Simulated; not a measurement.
A periodic structure is given below.

```cif
data_structure
_symmetry_space_group_name_H-M 'P -3 m 1'
_symmetry_Int_Tables_number 164
_cell_length_a 3.4614
_cell_length_b 3.4614
_cell_length_c 5.4579
_cell_angle_alpha 90.000
_cell_angle_beta 90.000
_cell_angle_gamma 120.000
_cell_volume 56.63
loop_
_atom_site_label
_atom_site_type_symbol
_atom_site_symmetry_multiplicity
_atom_site_Wyckoff_symbol
_atom_site_fract_x
_atom_site_fract_y
_atom_site_fract_z
_atom_site_occupancy
Ti1 Ti 1 a 0.00000 0.00000 0.00000 1
S1 S 2 d 0.33333 0.66667 0.25397 1
```

Question: What would you see if this were drawn?

Answer: The solid is TiS$_{2}$. Its lattice is primitive hexagonal, its space group P-3m1 (No. 164). The arrangement is known as cadmium iodide (CdI₂, 1T) type. With Z = 1, the cell contains 1 Ti, 2 S. The polyhedra are TiS6 octahedra; they share edges. Ti is coordinated by six S in an octahedral arrangement at 2.43 Å. S is linked to three Ti in a trigonal pyramidal arrangement at 2.43 Å. Some metal-metal contacts may not be counted. The contacts within bonding distance build TiS2 layers parallel to (001).

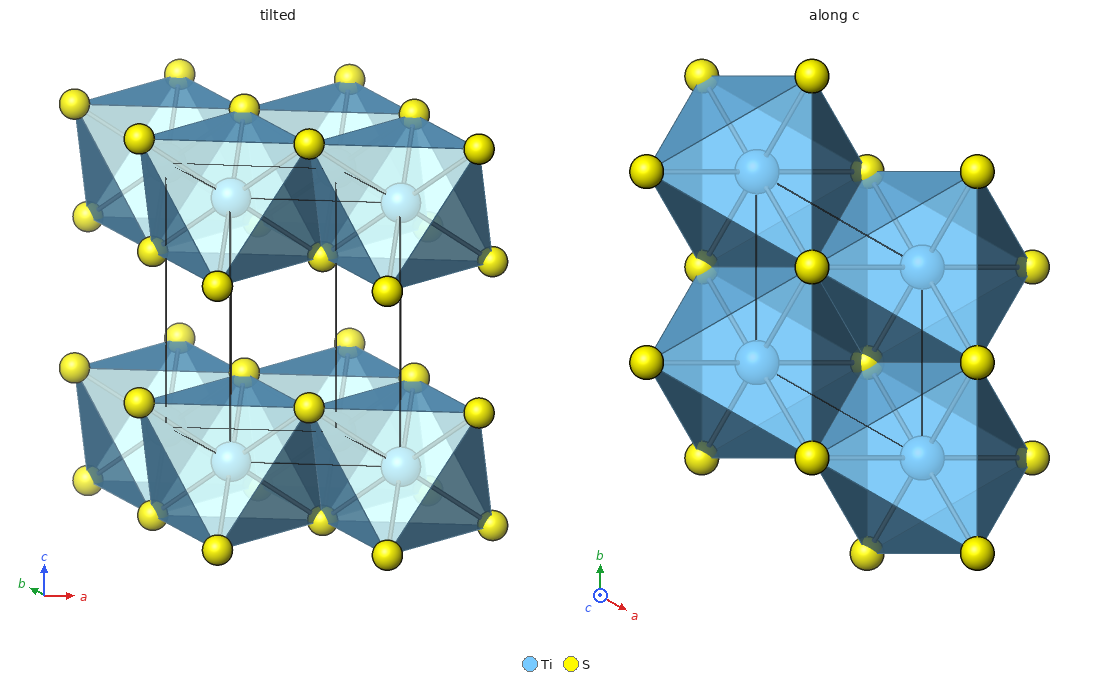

A polyhedral rendering, viewed slightly off an axis and along the c axis. The lines enclose the conventional unit cell; boundary atoms appear with their images. Some atoms of the next cells are drawn as well.

Origin of the cell: a structure based on an entry of the Crystallography Open Database. It was relaxed with DFT PBE+D3(BJ), scalar-relativistic, plane waves, PAW under a constraint or pressure on the cell, so some stress remains.

Run time: the PBE+D3(BJ) cell relaxation behind this (3 atoms in its input) took 20 s on one thread (processor not recorded). The program was a development build.
